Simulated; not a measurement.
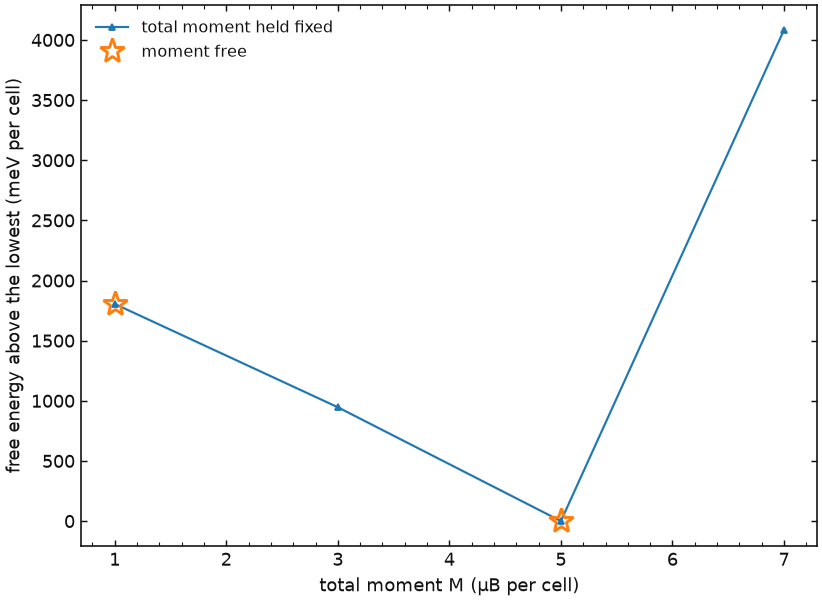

Fixed-spin-moment scan.
FeAgO$_{2}$ (R-3m, 4 atoms in the cell); DFT, r2SCAN+U, PAW, plane waves, scalar-relativistic; cutoff 500 eV, 7×7×7 k-mesh, Fermi–Dirac smearing of 0.05 eV, collinear spins, U = 2.7 eV on Fe d.

Q: What does the curve say about the magnetic state?

A: Among the held moments the energy is lowest at M = 5 μB. The best free run ends at M = 5.0 μB, level with the bottom of the curve. Antiparallel orders weren't tried, and these are the states found from these starts; lower ones may exist.

Timing: 6 timed runs behind this (inputs of 4 atoms) needed 8.9 to 66 s of wall time each (median 10 s), on 2 threads (processor not recorded). The program was a development build.
